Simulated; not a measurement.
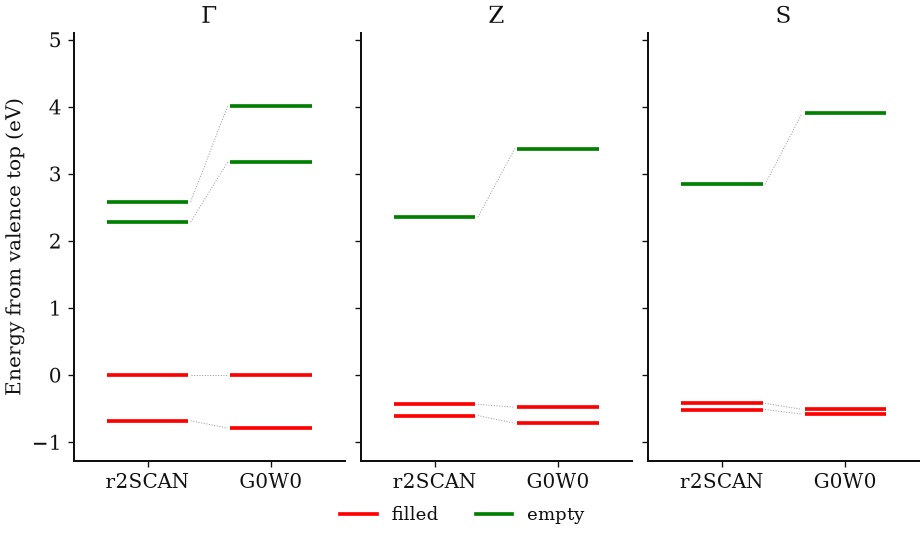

Levels at Γ, Z and S in r2SCAN and in G0W0, each set counted from its own valence top. In reduced coordinates of the cell that was run, Z is (0.5, 0.5, −0.5) and S is (0.5, 0, 0).

System: CsO, space group Immm (No. 71), 4 atoms in the primitive cell, relaxed with r2SCAN; a = 5.41 Å, b = 5.41 Å, c = 5.41 Å, α = 133.03°, β = 106.82°, γ = 91.63°. Starting point: r2SCAN, built-in PAW set, no spin polarisation, no spin-orbit coupling, 4×4×4 k mesh, 500 eV cutoff, fixed occupations. Many-body step: G0W0 with empty bands 170, screening cutoff 80 eV and frequency treatment contour deformation.

> By how much does the gap open?

Over the k points that were corrected, the smallest gap goes from 2.28 eV in r2SCAN (direct at Γ) to 3.18 eV in G0W0 (direct at Γ), a change of +0.90 eV (+39 %).

> What are the quasiparticle weights at the band edges?

The quasiparticle weight (renormalisation factor) lies between 0.74 and 0.85 for the top filled and first empty levels.

> Is the correction a rigid shift of the empty levels?

Counted from the valence top, the lowest empty level moves by +0.90 eV at Γ, +1.03 eV at Z and +1.06 eV at S; over the 15 points that were corrected the shifts run from +0.90 to +1.21 eV: a spread of 0.31 eV on a mean of 1.05 eV, so one scissor shift describes this level only roughly. The top filled level also moves against the valence top, by −0.14 eV at T.

| k point | r2SCAN direct gap (eV) | G0W0 direct gap (eV) |
| --- | --- | --- |
| Γ | 2.28 | 3.18 |
| Z | 2.79 | 3.86 |
| S | 3.26 | 4.41 |

The k mesh is coarse (spacing up to 0.44 Å⁻¹), so the values aren't converged. Spin-orbit coupling is left out, which matters for Cs. The PAW data sets were made with another functional. The cell comes from a database of computed structures, and whether it is the stable form of this composition wasn't checked. Bands, cutoffs and mesh are finite, so these values aren't at the basis limit.

The run behind this (4 atoms in its input) took 68 s (wall time) on 2 threads of Intel Xeon Platinum 8375C (Ice Lake), with a peak memory of 0.83 GiB. Launch command: `dft run input.yaml --threads 2 --pin off --max-ram 3686MiB --backend cpu --events-out ev --progress --plain --runs-dir out`. The host was shared, so the time is rough. The program was a development build.
